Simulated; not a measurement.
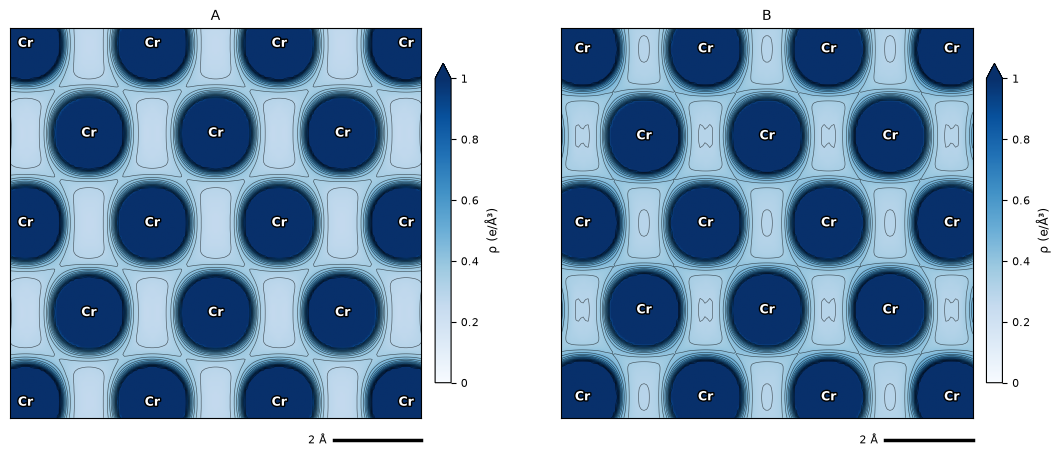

Cr. The valence electron density of two cells that differ in size, on the (101̄) plane of each (indices in the axes of the calculation cell), at one length scale and on one colour scale: A has 12.1 Å³ an atom and B 11.1.

The calculation used DFT PBE, scalar-relativistic, plane waves, PAW.

In a PAW calculation such maps are meaningful between the atoms, not at the nuclei.

The larger cell:

```
CELL_PARAMETERS angstrom
2.89415 0.00000 0.00000
0.00000 2.89415 0.00000
0.00000 0.00000 2.89415
ATOMIC_POSITIONS crystal
Cr 0.00000 0.00000 0.00000
Cr 0.50000 0.50000 0.50000
```

The smaller cell: a = 2.807 Å, b = 2.807 Å, c = 2.807 Å, α = 90.00°, β = 90.00°, γ = 90.00°.

What changes from the larger cell to the smaller?

From the larger cell to the smaller, the shortest Cr–Cr contact goes from 2.51 to 2.43 Å, and the density at its midpoint from 0.35 to 0.4 e/Å³; the pressure goes from −5.0 to 14 GPa; the largest moment (Cr) goes from 1.2 to 0.6 μB.

Time and hardware: of two timed runs behind this (PBE single point; inputs of 2 atoms), the shorter took 4.3 s of wall time and the longer 4.7 s, on one thread of Intel Xeon 6975P-C (Granite Rapids). The hosts were shared, and the program was a development build.
